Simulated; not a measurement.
Structure data:

```
Mn Ir
1.0
     2.62507    0.00000    0.00000
    -1.31254    2.27338    0.00000
     0.00000    0.00000   12.59434
Mn Ir
3 3
Direct
  0.33333 0.66667 0.16667
  0.00000 0.00000 0.50000
  0.66667 0.33333 0.83333
  0.00000 0.00000 0.00000
  0.66667 0.33333 0.33333
  0.33333 0.66667 0.66667
```

> What does this file describe?

Its composition is MnIr. The lattice is rhombohedral (trigonal R) and the space group R-3m (No. 166). Atoms per cell: 6 (3 Mn, 3 Ir). The Mn atoms are each bonded to six Mn and six Ir in a cuboctahedral arrangement (2.63 Å to Mn, 2.59 Å to Ir). About every Ir there are six Mn and six Ir in a cuboctahedral arrangement (2.59 Å to Mn, 2.63 Å to Ir). The bonds build a three-dimensional framework.

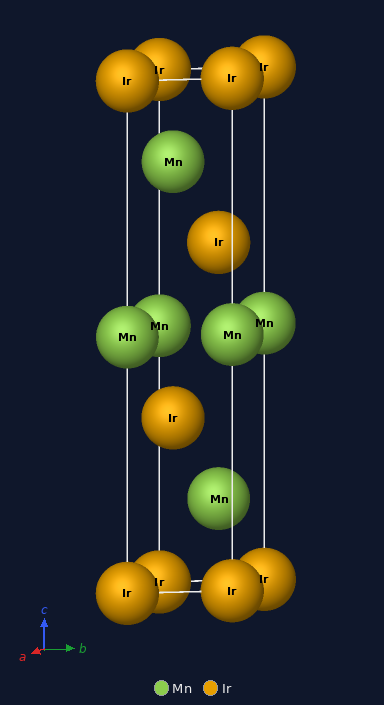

The figure gives a spheres-only picture of the atoms, viewed slightly off an axis. The parallelepiped is the conventional unit cell. Colours: manganese green, iridium orange.

Origin of the cell: a structure listed in the Materials Project. Earlier steps of the study may have refined or changed the cell and positions. It was set up as input for a calculation with the program.

Cost: a run of the PBEsol single point behind this (8 atoms in its input) was stopped at its time limit after 4.9 min of wall time on one thread of Intel Xeon Platinum 8259CL (Skylake/Cascade Lake), with a peak memory of 2 GiB. The host was shared, and the program was a development build.
